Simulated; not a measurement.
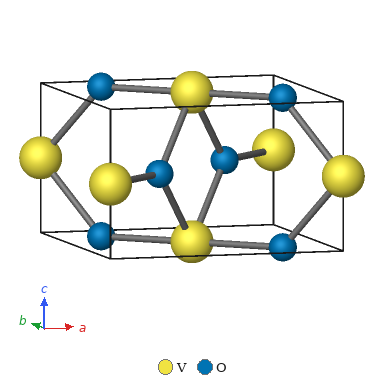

System: VO₂, space group P4_2/mnm (No. 136). The picture shows the conventional cell.

Starting cell:
```
CELL_PARAMETERS angstrom
4.58379 0.00000 0.00000
0.00000 4.58324 0.00000
0.00000 0.00000 2.83837
ATOMIC_POSITIONS crystal
V 0.00000 0.00000 0.50000
V 0.50000 0.50000 0.00000
O 0.30004 0.29994 0.50000
O 0.69996 0.70006 0.50000
O 0.19996 0.79994 0.00000
O 0.80004 0.20006 0.00000
```

One of the inputs:
```
crystal:
  lattice:
    - [4.5808705668, 0.0, 0.0]
    - [0.0, 4.5783545413, 0.0]
    - [0.0, 0.0, 2.8413078881]
  atoms:
    - { symbol: V, position: [0.0, 0.0, 0.5], spin: 0.92 }
    - { symbol: V, position: [0.5, 0.5, 0.0], spin: 0.92 }
    - { symbol: O, position: [0.2999588904, 0.2997697959, 0.5] }
    - { symbol: O, position: [0.7000411096, 0.7002302041, 0.5] }
    - { symbol: O, position: [0.2000411096, 0.7997697959, 0.0] }
    - { symbol: O, position: [0.7999588904, 0.2002302041, 0.0] }
basis:
  ecutwfc: 420
kpoints:
  mp_grid: { grid: [8, 8, 12] }
hamiltonian:
  xc: pbe
scf:
  occupations: { method: gaussian, width: 0.1 }
output:
  forces: true
  stress: true
  eigenvalues: true
  populations: true
  write_density: true
  write_potential: true
  elf: true
  volumetric_format: npy
magnetization:
  spin_polarized: true
relax:
  adjacent_minimum: "off"
  f_tol: 0.005
  max_steps: 80
  cell: { stress_tol: 0.05 }
```

Command:
```bash
dft run input.yaml --threads 1 --pin off --max-ram 2560MiB --backend cpu --events-out ev --progress --plain --runs-dir out
```

Computed with an electronic-structure code: third-order Birch-Murnaghan fit to density functional energies at scaled volumes of the given relaxed cell, shape and atoms relaxed at each volume (as far as symmetry leaves them free); energies count from the fitted minimum; plane waves with PAW datasets, Γ-centred k mesh. Level: PBE, collinear spin. The state reached is ferromagnetic.

wave cutoff 420 eV; k mesh 8×8×12; occupations Gaussian; smearing width 0.1 eV.

What does the calculation give for the energy above the minimum and pressure against volume? The volume takes the values 9.044, 9.342, 9.640, 9.938, 10.237, 10.535, 10.932 Å³/atom.

A third-order Birch–Murnaghan fit gives V0 = 9.94 Å³/atom, B0 = 221 GPa and B′ = 5.7. The energy above the minimum is 68.1 meV/atom at volume 9.044 Å³/atom and 55.5 meV/atom at 10.932 Å³/atom; the lowest computed point is at volume 9.938 Å³/atom (−0.1 meV/atom). The pressure falls from 26.83 GPa at volume 9.044 Å³/atom to −15.60 GPa at 10.932 Å³/atom, and changes sign near 9.94 Å³/atom. The solid is metallic at every point.

```csv
volume (Å³/atom),energy above the minimum (meV/atom),pressure (GPa)
9.044,68.1,26.83
9.342,28.3,16.31
9.640,6.5,7.43
9.938,-0.1,0.01
10.237,5.8,-6.10
10.535,21.9,-10.98
10.932,55.5,-15.60
```

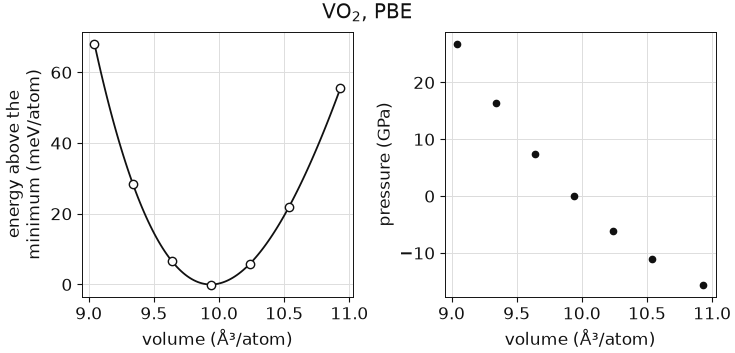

Keep in mind: another magnetic order may lie lower; structure snapped to symmetry.

Wall-clock times with 6 atoms in the input, where recorded: PBE fixed-volume relaxation (6 runs), 2.6 to 3.8 min each; PBE cell relaxation, 3.8 min. They ran on one thread of Arm Neoverse V1. This isn't a like-for-like benchmark. The hosts were shared, and the program was a development build.
